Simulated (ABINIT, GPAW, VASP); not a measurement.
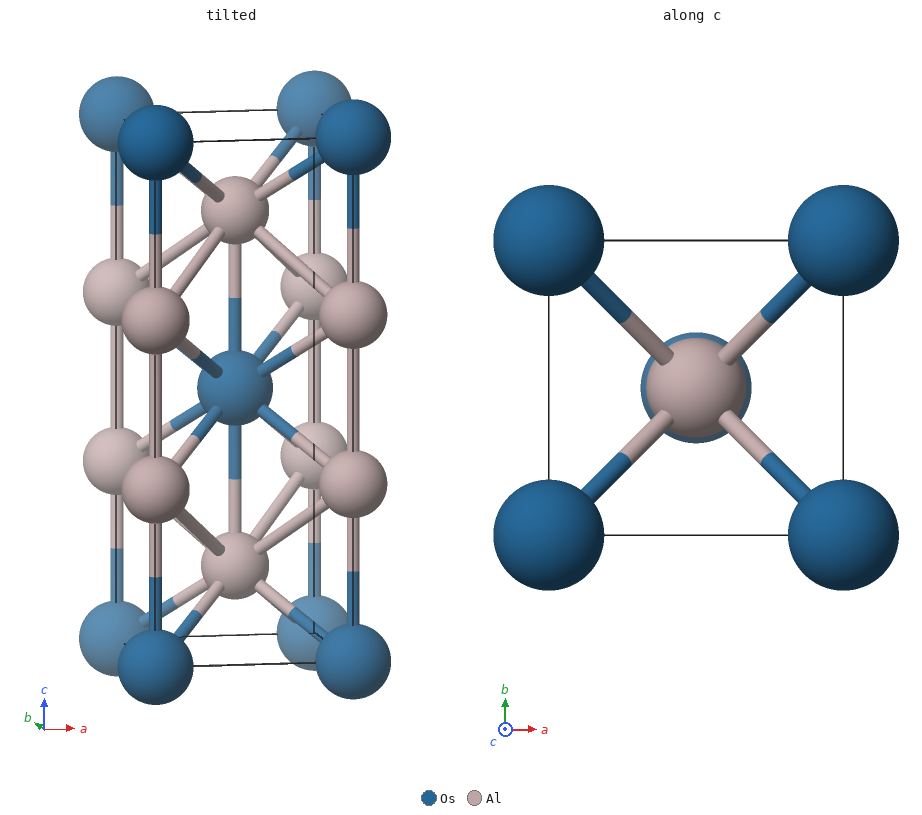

Al₂Os, space group I4/mmm (No. 139), a = 3.155 Å, b = 3.155 Å, c = 8.303 Å, α = 90.00°, β = 90.00°, γ = 90.00° (13.78 Å³/atom). Ball-and-stick representation of a periodic structure, projected slightly off an axis and along the c axis. One conventional unit cell is framed, with atoms on its boundary repeated. The cell is a structure listed in the Materials Project. It needn't be the stable form of this composition.

The cell was scaled uniformly, at fixed shape and fractional positions, in three programs or potential sets. Alike in all runs: functional PBE; k mesh 12 × 12 × 12 on the run's cell of 3 atoms; occupations fermi-dirac, width 0.05 eV; no spin polarisation; no spin-orbit coupling.

Energies from ABINIT (JTH PAW PBE v2.0):

```tsv
volume (Å³/atom)	E − E(lowest point) (meV/atom)
12.950	63.87
13.226	35.11
13.501	15.48
13.777	4.05
14.052	0.00
14.328	2.58
14.603	11.14
```

> Fit a third-order Birch-Murnaghan equation of state to these points.

V0 = 14.08 Å³/atom, B0 = 195 GPa and B0′ = 4.4. V0 lies 2.2 % above the volume of the cell as given.

The same fit in all programs:

| program | V0 (Å³/atom) | B0 (GPa) | B0′ |
| --- | --- | --- | --- |
| ABINIT (JTH PAW PBE v2.0) | 14.08 | 195 | 4.4 |
| VASP (PBE potentials, release 64 Os, Al) | ? | ? | ? |
| GPAW (PAW data 1.2.1) | 14.11 | 194 | 4.4 |

> What does VASP (PBE potentials, release 64 Os, Al) give?

V0 = 14.09 Å³/atom, B0 = 195 GPa and B0′ = 4.4. The other rows span 14.08 to 14.11 Å³/atom and 194 to 195 GPa.

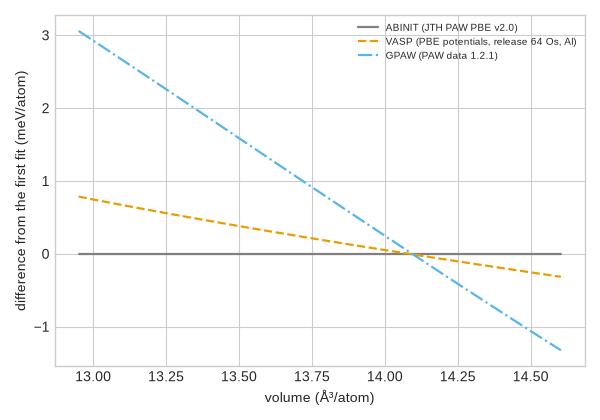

Each fitted curve, counted from its own minimum, less that of ABINIT (JTH PAW PBE v2.0). With one functional throughout, the spread comes from potentials, basis sets and numerical settings; B0′ is uncertain by a few tenths over so narrow a range.

Caveat: the cell was scaled at fixed shape and fractional positions, which overstates the stiffness of a crystal with free parameters, most of all of layers and chains.

Wall time of the runs with 3 atoms in the input: PBE equation of state in GPAW, 18 min on one thread of Arm Neoverse V1. The hosts were shared, so the times are rough.
